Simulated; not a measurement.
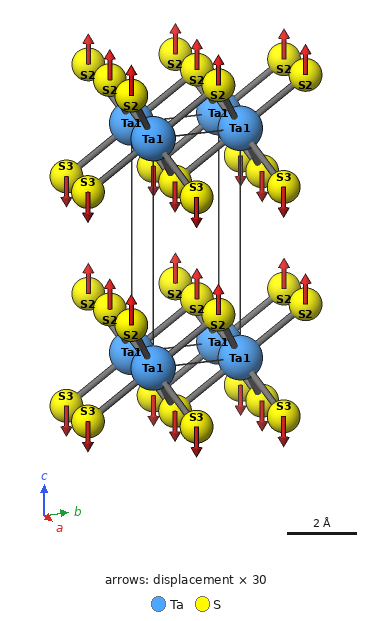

A relaxation of crystalline TaS2 (built on the TaS2-type type). The starting structure is drawn; red arrows show the displacements (the part carried along by the change of the cell is left out), 30 times their true length.

A ball-and-stick model of the cell of the calculation, seen slightly off an axis.

Case: volume × 0.980.

Level of theory: DFT PBE, spin-orbit coupling, plane waves, PAW.

Input
```yaml
crystal:
  lattice:
    - [3.3554574428, 0.0, 0.0]
    - [-1.6777287214, 2.9059113868, 0.0]
    - [0.0, 0.0, 6.7565658548]
  atoms:
    - { symbol: Ta, position: [0.0, 0.0, 0.0], spin: 0.05, spin_axis: [0.0, 0.0, 1.0] }
    - { symbol: S, position: [0.3333333333, 0.6666666667, 0.2252696732] }
    - { symbol: S, position: [0.6666666667, 0.3333333333, 0.7747303268] }
basis:
  ecutwfc: 420
  ecutrho_ratio: 4
kpoints:
  mp_grid: { grid: [12, 12, 6] }
hamiltonian:
  xc: pbe
scf:
  occupations: { method: gaussian, width: 0.05 }
output:
  forces: true
  stress: true
  eigenvalues: true
  populations: true
magnetization:
  noncollinear: true
  spin_orbit: true
relax:
  f_tol: 0.01
  max_steps: 40
  cell: { stress_tol: 0.1, fix: [volume] }
```

Command:
```bash
dft run input.yaml --threads 4 --pin off --max-ram 7168MiB --backend cpu --events-out ev --progress --plain --runs-dir out
```

What happened in the run?

Answer. The energy falls by 3.1 meV per atom in 2 accepted moves (3 points after the start). Largest force component: 0.32 eV/Å at the start, 0.0014 eV/Å at the end. Pressure: 2.31 GPa at the start and 0.00 GPa at the end. At 1 point the geometry stayed and the basis and grid were re-selected for the new cell (energy shift of less than 0.05 meV per atom at most each time). The largest moves relative to the cell, 0.031 Å, are those of S2 and S3. S2 goes along +c. Ta stays in place. The drawn cell changes at constant volume: a = b 3.355 → 3.378 Å (+0.7 %), c 6.757 → 6.665 Å (−1.4 %). Some distances before and after: Ta1–Ta1 3.355 → 3.378 Å, Ta1–S2 2.464 → 2.480 Å. The space group stays P-3m1 (No. 164). The program noted that the starting moments weren't kept.

Limits of the set-up: without a dispersion correction the spacing of layers or molecules that only dispersion holds together is unreliable.

The PBE fixed-volume relaxation with spin-orbit coupling behind this (3 atoms in its input) took 81 s (wall time) on 4 threads of Arm Neoverse V1, with a peak memory of 0.82 GiB. The host was shared, so the time is rough. The program was a development build.
